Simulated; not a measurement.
# CuSi11O24: geometry relaxation (part 3 of 3)

Continued. System: CuSi11O24 (defect cell, 36 atoms in the cell). Method: DFT PBE, scalar-relativistic, plane waves, PAW, spin-polarised; cutoff 420 eV, 2×2×2 k-mesh, Gaussian smearing of 0.01 eV, collinear spins. The structure derives from a Materials Project entry. It belongs to a series of runs on one base structure; here: Cu on a Si site (f), charge +0, atoms relaxed at the host's cell, started again with a moment of 1 μB.

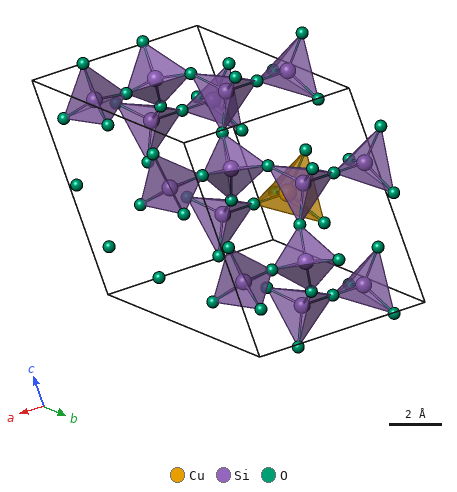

*The geometry at step 2 of the log (polyhedral view of the cell of the calculation, seen at an oblique angle; polyhedra are completed across the faces of the cell).*

**Output, continued**
```
--- Relaxed structure (2 steps of the walk, 2 accepted, 0 SCFs on fresh bases) ---
  F+E_penalty+E_count = -27268.13093367 eV   max|allowed force component| = 5.424e-3 eV/Å
  atoms:
    - { symbol: Cu, position: [0.0647413283, 0.33333333333333337, 0.3333333333333333] }
    - { symbol: Si, position: [0.0649828757, 0.6666666666666667, 1.0] }
    - { symbol: Si, position: [0.0589674078, 5.551115123125783e-17, 0.6666666666666667] }
    - { symbol: Si, position: [0.45796021210000004, 0.33333333333333337, 0.3333333333333333] }
    - { symbol: Si, position: [0.43712514830000004, 0.6666666666666667, 1.0] }
    - { symbol: Si, position: [0.43052052970000004, 5.551115123125783e-17, 0.6666666666666667] }
    - { symbol: Si, position: [0.9345755371000001, -0.011859685333333259, 0.33093959270000006] }
    - { symbol: Si, position: [0.9345755371000001, 0.33572707396666673, 0.9905340552999999] }
    - { symbol: Si, position: [0.9345755371000001, 0.6761326113666667, 0.678526352] }
    - { symbol: Si, position: [0.5633197554, -0.0060100702666666395, 0.3329418783333334] }
    - { symbol: Si, position: [0.5633197554, 0.3337247883333333, 0.9943813847333334] }
    - { symbol: Si, position: [0.5633197554, 0.6722852819333334, 0.6726767369333333] }
    - { symbol: O, position: [0.9819841908000001, 0.41466202873333335, 0.19546272103333334] }
    - { symbol: O, position: [1.0037163533000002, 0.7373225818, 0.8724225566333333] }
    - { symbol: O, position: [0.9989818275, 0.05683026793333337, 0.5275819802333335] }
    - { symbol: O, position: [0.5209013181, 0.19443390520000003, 0.38872703156666666] }
    - { symbol: O, position: [0.49793307060000014, 0.5287107423666667, 0.05758388243333329] }
    - { symbol: O, position: [0.48994223310000007, 0.8604559466333334, 0.7223075670999999] }
    - { symbol: O, position: [0.49793307060000014, 0.8622064734, 0.13795592430000003] }
    - { symbol: O, position: [0.48994223310000007, 0.19518495379999995, 0.8062107200333333] }
    - { symbol: O, position: [0.5209013181, 0.5276264597, 0.47223276146666665] }
    - { symbol: O, position: [-0.018015809200000003, 0.11413402563333334, 0.25200463793333333] }
    - { symbol: O, position: [0.0037163533000000005, 0.46843330816666673, 0.9293440848666665] }
    - { symbol: O, position: [-0.0010181725, 0.8040850456333335, 0.6098363987333334] }
    - { symbol: O, position: [0.48994223310000007, 0.9443590995666666, 0.47148171286666674] }
    - { symbol: O, position: [0.5209013181, 0.2779396351, 0.13904020696666664] }
    - { symbol: O, position: [0.49793307060000014, 0.6090827842333333, 0.8044601932666667] }
    - { symbol: O, position: [0.27039964550000006, 0.33333333333333337, 0.3333333333333333] }
    - { symbol: O, position: [0.2510502588, 0.6666666666666667, 1.0] }
    - { symbol: O, position: [0.2447549438, 5.551115123125783e-17, 0.6666666666666667] }
    - { symbol: O, position: [0.7484782639, -0.027349159733333323, 0.33444044509999993] }
    - { symbol: O, position: [0.7484782639, 0.3322262215666666, 0.9715437284999999] }
    - { symbol: O, position: [0.7484782639, 0.6951229381666668, 0.6940158263999999] }
    - { symbol: O, position: [0.0037163533000000005, 0.7942441100333333, 0.19823335849999996] }
    - { symbol: O, position: [-0.0010181725, 0.13908468643333338, 0.8625816210333332] }
    - { symbol: O, position: [-0.018015809200000003, 0.4712039456333334, 0.5525326410333332] }
--- Löwdin populations: 36 sites ---
  site symbol       q [e]    m [muB]
     0     Cu     17.4300     0.9138
     1     Si      2.1860    -0.0024
     2     Si      2.1847    -0.0008
     3     Si      2.1977    -0.0015
     4     Si      2.1835     0.0000
     5     Si      2.1811    -0.0002
     6     Si      2.2083    -0.0056
     7     Si      2.2083    -0.0056
     8     Si      2.2083    -0.0056
     9     Si      2.1830    -0.0009
    10     Si      2.1830    -0.0009
    11     Si      2.1830    -0.0009
    12      O      6.7447     0.4532
    13      O      6.7815     0.0393
    14      O      6.7908     0.0082
    15      O      6.7878     0.0231
    16      O      6.7961     0.0006
    17      O      6.7959     0.0033
    18      O      6.7961     0.0006
    19      O      6.7959     0.0033
    20      O      6.7878     0.0231
    21      O      6.7447     0.4532
    22      O      6.7815     0.0393
    23      O      6.7908     0.0082
    24      O      6.7959     0.0033
    25      O      6.7878     0.0231
    26      O      6.7961     0.0006
    27      O      6.7829     0.4190
    28      O      6.8006     0.0010
    29      O      6.8019     0.0023
    30      O      6.7917     0.0283
    31      O      6.7917     0.0283
    32      O      6.7917     0.0283
    33      O      6.7815     0.0393
    34      O      6.7908     0.0082
    35      O      6.7447     0.4532
  spilling = 0.012623 (of n_electrons = 207.000000)
```

**File populations.tsv**
```
# site	symbol	l	j	q_up	q_dn
# orbitals = lowdin
# n_electrons = 207.000000
# spilling = 0.012623
0	Cu	0_3S	-	0.998171	0.998211
0	Cu	0_4S	-	0.218670	0.232829
0	Cu	1_3P	-	2.998511	2.997867
0	Cu	2_3D	-	4.956508	4.029200
1	Si	0_3S	-	0.342978	0.343606
1	Si	1_3P	-	0.748785	0.750599
2	Si	0_3S	-	0.343277	0.343481
2	Si	1_3P	-	0.748700	0.749261
3	Si	0_3S	-	0.343636	0.343752
3	Si	1_3P	-	0.754459	0.755887
4	Si	0_3S	-	0.342766	0.342797
4	Si	1_3P	-	0.748990	0.748949
5	Si	0_3S	-	0.341285	0.341343
5	Si	1_3P	-	0.749187	0.749316
6	Si	0_3S	-	0.345862	0.347993
6	Si	1_3P	-	0.755468	0.758967
7	Si	0_3S	-	0.345862	0.347993
7	Si	1_3P	-	0.755468	0.758967
8	Si	0_3S	-	0.345862	0.347993
8	Si	1_3P	-	0.755468	0.758967
9	Si	0_3S	-	0.342302	0.342575
9	Si	1_3P	-	0.748704	0.749374
10	Si	0_3S	-	0.342302	0.342575
10	Si	1_3P	-	0.748704	0.749374
11	Si	0_3S	-	0.342302	0.342575
11	Si	1_3P	-	0.748704	0.749374
12	O	0_2S	-	0.877850	0.865157
12	O	1_2P	-	2.721083	2.280605
13	O	0_2S	-	0.805419	0.805058
13	O	1_2P	-	2.604971	2.566005
14	O	0_2S	-	0.802812	0.802669
14	O	1_2P	-	2.596673	2.588654
15	O	0_2S	-	0.802182	0.801644
15	O	1_2P	-	2.603267	2.580658
16	O	0_2S	-	0.801423	0.801448
16	O	1_2P	-	2.596906	2.596275
17	O	0_2S	-	0.799476	0.799396
17	O	1_2P	-	2.600118	2.596905
18	O	0_2S	-	0.801423	0.801448
18	O	1_2P	-	2.596906	2.596275
19	O	0_2S	-	0.799476	0.799396
19	O	1_2P	-	2.600118	2.596905
20	O	0_2S	-	0.802182	0.801644
20	O	1_2P	-	2.603267	2.580658
21	O	0_2S	-	0.877850	0.865157
21	O	1_2P	-	2.721083	2.280605
22	O	0_2S	-	0.805419	0.805058
22	O	1_2P	-	2.604971	2.566005
23	O	0_2S	-	0.802812	0.802669
23	O	1_2P	-	2.596673	2.588654
24	O	0_2S	-	0.799476	0.799396
24	O	1_2P	-	2.600118	2.596905
25	O	0_2S	-	0.802182	0.801644
25	O	1_2P	-	2.603267	2.580658
26	O	0_2S	-	0.801423	0.801448
26	O	1_2P	-	2.596906	2.596275
27	O	0_2S	-	0.865448	0.842847
27	O	1_2P	-	2.735530	2.339098
28	O	0_2S	-	0.790549	0.790603
28	O	1_2P	-	2.610221	2.609200
29	O	0_2S	-	0.790187	0.790131
29	O	1_2P	-	2.611911	2.609654
30	O	0_2S	-	0.795101	0.794645
30	O	1_2P	-	2.614903	2.587031
31	O	0_2S	-	0.795101	0.794645
31	O	1_2P	-	2.614903	2.587031
32	O	0_2S	-	0.795101	0.794645
32	O	1_2P	-	2.614903	2.587031
33	O	0_2S	-	0.805419	0.805058
33	O	1_2P	-	2.604971	2.566005
34	O	0_2S	-	0.802812	0.802669
34	O	1_2P	-	2.596673	2.588654
35	O	0_2S	-	0.877850	0.865157
35	O	1_2P	-	2.721083	2.280605
```

**Trajectory as extended XYZ (Å, eV, eV/Å), 2 frames, from step=1 to step=2**
```
36
Lattice="0.0000 0.0000 -8.6286 7.6490 -4.4161 0.0000 -7.6490 -4.4161 0.0000" Properties=species:S:1:pos:R:3:forces:R:3 step=1 energy=-27268.13093
Cu    0.0000   -2.9441   -0.5586    0.0000   0.0000  -0.0014
Si   -2.5497   -7.3602   -0.5607    0.0000   0.0000  -0.0006
Si   -5.0993   -2.9441   -0.5088    0.0000   0.0000  -0.0019
Si    0.0000   -2.9441   -3.9515    0.0000   0.0000   0.0053
Si   -2.5497   -7.3602   -3.7718    0.0000   0.0000   0.0015
Si   -5.0993   -2.9441   -3.7148    0.0000   0.0000   0.0001
Si   -2.6221   -1.4091   -8.0641   -0.0003  -0.0004   0.0017
Si   -5.0086   -5.8569   -8.0641   -0.0002   0.0005   0.0017
Si   -0.0183   -5.9823   -8.0641    0.0006  -0.0001   0.0017
Si   -2.5926   -1.4438   -4.8606    0.0013  -0.0004   0.0023
Si   -5.0533   -5.8651   -4.8606   -0.0010  -0.0009   0.0023
Si   -0.0030   -5.9395   -4.8606   -0.0002   0.0013   0.0023
O     1.6766   -2.6944   -8.4731    0.0008  -0.0005  -0.0005
O    -1.0334   -7.1088   -8.6606    0.0001   0.0007   0.0001
O    -3.6008   -2.5808   -8.6198    0.0002   0.0002   0.0000
O    -1.4861   -2.5753   -4.4946   -0.0012   0.0007  -0.0013
O     3.6036   -2.5892   -4.2965   -0.0002   0.0002  -0.0009
O     1.0567   -6.9897   -4.2275   -0.0001  -0.0004  -0.0003
O     5.5398   -4.4168   -4.2965   -0.0001  -0.0003  -0.0009
O    -4.6737   -4.4223   -4.2275    0.0004   0.0001  -0.0003
O     0.4237   -4.4155   -4.4946    0.0000  -0.0014  -0.0013
O    -1.0546   -1.6169    0.1555    0.0000   0.0009  -0.0005
O    -3.5255   -6.1728   -0.0321   -0.0007  -0.0003   0.0001
O     1.4858   -6.2441    0.0088   -0.0003   0.0001   0.0000
O     3.6170   -6.2525   -4.2275   -0.0003   0.0002  -0.0003
O     1.0624   -1.8414   -4.4946    0.0012   0.0007  -0.0013
O    -1.4944   -6.2424   -4.2965    0.0003   0.0000  -0.0009
O     0.0000   -2.9441   -2.3332    0.0000   0.0000  -0.0020
O    -2.5497   -7.3602   -2.1662    0.0000   0.0000  -0.0003
O    -5.0993   -2.9441   -2.1119    0.0000   0.0000   0.0013
O    -2.7673   -1.3562   -6.4583   -0.0005  -0.0001  -0.0018
O    -4.8901   -5.7576   -6.4583    0.0002   0.0005  -0.0018
O     0.0085   -6.1346   -6.4583    0.0003  -0.0004  -0.0018
O     4.5589   -4.3829   -0.0321    0.0006  -0.0004   0.0001
O    -5.5340   -4.4235    0.0088    0.0001  -0.0003   0.0000
O    -0.6221   -4.5210    0.1555   -0.0008  -0.0004  -0.0005
36
Lattice="0.0000 0.0000 -8.6286 7.6490 -4.4161 0.0000 -7.6490 -4.4161 0.0000" Properties=species:S:1:pos:R:3:forces:R:3 step=2 energy=-27268.13093
Cu    0.0000   -2.9441   -0.5586    0.0000   0.0000  -0.0014
Si   -2.5497   -7.3602   -0.5607    0.0000   0.0000  -0.0007
Si   -5.0993   -2.9441   -0.5088    0.0000   0.0000  -0.0019
Si    0.0000   -2.9441   -3.9515    0.0000   0.0000   0.0054
Si   -2.5497   -7.3602   -3.7718    0.0000   0.0000   0.0015
Si   -5.0993   -2.9441   -3.7148    0.0000   0.0000   0.0000
Si   -2.6221   -1.4091   -8.0641   -0.0002  -0.0004   0.0017
Si   -5.0086   -5.8569   -8.0641   -0.0003   0.0004   0.0017
Si   -0.0183   -5.9823   -8.0641    0.0005   0.0000   0.0017
Si   -2.5926   -1.4438   -4.8606    0.0012  -0.0004   0.0023
Si   -5.0533   -5.8651   -4.8606   -0.0010  -0.0008   0.0023
Si   -0.0030   -5.9395   -4.8606   -0.0002   0.0013   0.0023
O     1.6766   -2.6944   -8.4731    0.0007  -0.0004  -0.0005
O    -1.0334   -7.1088   -8.6606    0.0001   0.0007   0.0001
O    -3.6008   -2.5808   -8.6198    0.0002   0.0002   0.0000
O    -1.4861   -2.5753   -4.4946   -0.0012   0.0007  -0.0013
O     3.6036   -2.5892   -4.2965   -0.0002   0.0003  -0.0009
O     1.0567   -6.9897   -4.2275   -0.0001  -0.0004  -0.0003
O     5.5398   -4.4168   -4.2965   -0.0001  -0.0003  -0.0009
O    -4.6737   -4.4223   -4.2275    0.0003   0.0001  -0.0003
O     0.4237   -4.4155   -4.4946    0.0000  -0.0014  -0.0013
O    -1.0546   -1.6169    0.1555    0.0000   0.0008  -0.0005
O    -3.5255   -6.1728   -0.0321   -0.0006  -0.0003   0.0001
O     1.4858   -6.2441    0.0088   -0.0003   0.0001   0.0000
O     3.6170   -6.2525   -4.2275   -0.0003   0.0002  -0.0003
O     1.0624   -1.8414   -4.4946    0.0012   0.0006  -0.0013
O    -1.4944   -6.2424   -4.2965    0.0003   0.0000  -0.0009
O     0.0000   -2.9441   -2.3332    0.0000   0.0000  -0.0020
O    -2.5497   -7.3602   -2.1662    0.0000   0.0000  -0.0003
O    -5.0993   -2.9441   -2.1119    0.0000   0.0000   0.0013
O    -2.7673   -1.3562   -6.4583   -0.0005  -0.0001  -0.0018
O    -4.8901   -5.7576   -6.4583    0.0002   0.0005  -0.0018
O     0.0085   -6.1346   -6.4583    0.0003  -0.0004  -0.0018
O     4.5589   -4.3829   -0.0321    0.0006  -0.0004   0.0001
O    -5.5340   -4.4235    0.0088    0.0001  -0.0003   0.0000
O    -0.6221   -4.5210    0.1555   -0.0007  -0.0004  -0.0005
```

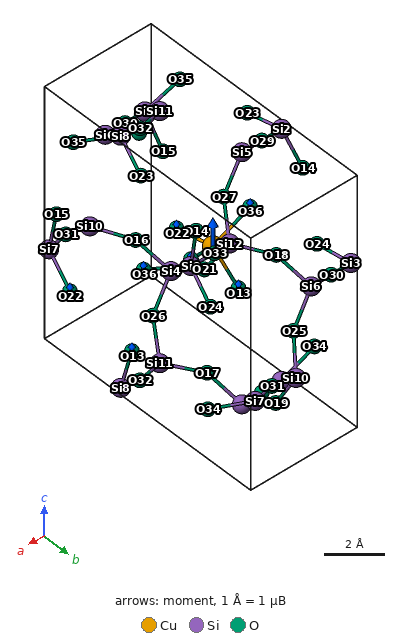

*Magnetic moments of the sites as blue arrows (ball-and-stick view of the cell of the calculation, seen slightly off an axis; atoms are numbered from 1 in the order of the input); small moments hardly show. The run is collinear, so the axis drawn is arbitrary.*

Site moments: Cu1 (1.03 μB); O13, O22, O36 (0.31 μB); O28 (0.29 μB). They are counted near the atoms and needn't add up to the moment of the cell.

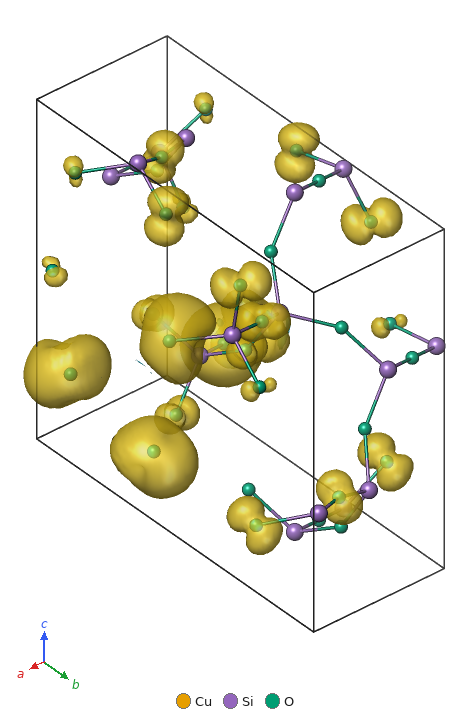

*Isosurfaces of the spin density (up minus down) at +0.01 (yellow) and −0.01 e/Å³ (cyan), seen slightly off an axis. Sticks mark near contacts. The outline is the calculation cell.*

The cell of the calculation (36 atoms) carries 3.0 μB net. In a PAW calculation such maps are meaningful between the atoms, not at the nuclei.

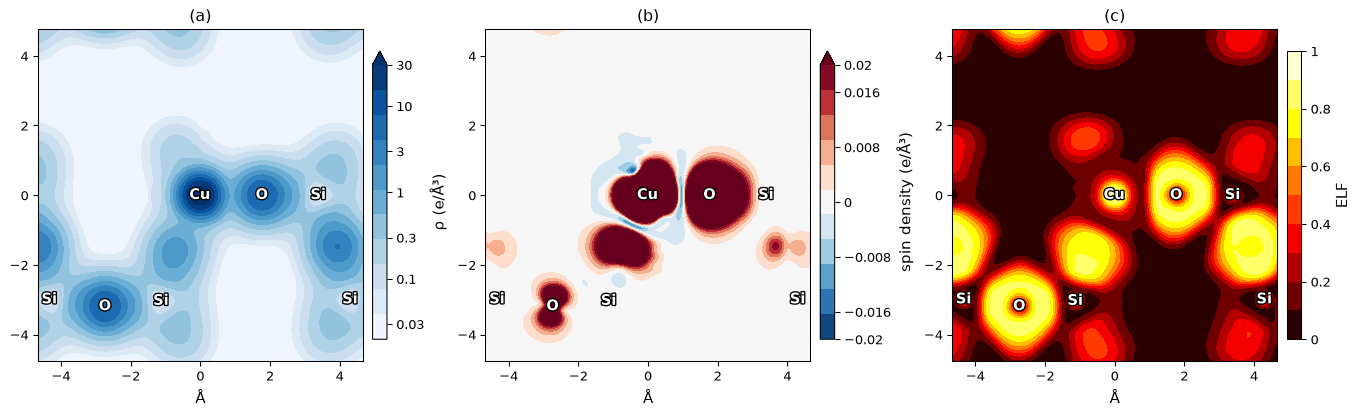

*(a) valence pseudo-density; (b) spin density (up minus down); (c) electron localisation function on the (010) plane of the calculation cell.*

The section cuts through Cu, Si and O sites. Cu–O (1.77 Å): ρ is about 0.97 e/Å³ halfway; the ELF is about 0.25 at the midpoint. The density dies away to nearly zero in the voids. The strong features right at Cu lie inside the PAW spheres (semicore, d or f shells) and say nothing about bonding. The cell of the calculation (36 atoms) carries 3.0 μB net.

**Results in brief**

```json
{"quantity": "outcome", "value": "converged"}
{"quantity": "electrons treated", "value": "207"}
{"quantity": "free energy", "value": "−27268.1309 eV"}
{"quantity": "Fermi energy", "value": "0.937 eV"}
{"quantity": "gap on the k-point mesh", "value": "0.44 eV"}
{"quantity": "net moment of the cell", "value": "3.00 μB"}
{"quantity": "integrated absolute moment", "value": "3.11 μB"}
{"quantity": "final volume", "value": "582.92 Å³"}
{"quantity": "largest force (length of the vector) at the end", "value": "0.005 eV/Å"}
{"quantity": "wall time", "value": "42 s (CPU time 2.7 min)"}
{"quantity": "peak memory", "value": "1.9 GiB"}
```

**Notes**

Semilocal DFT without U tends to delocalise the d electrons of such compounds and to underestimate the gap.

Hardware: 4 threads of Arm Neoverse V1. The machine was shared with other jobs. The program was a development build.
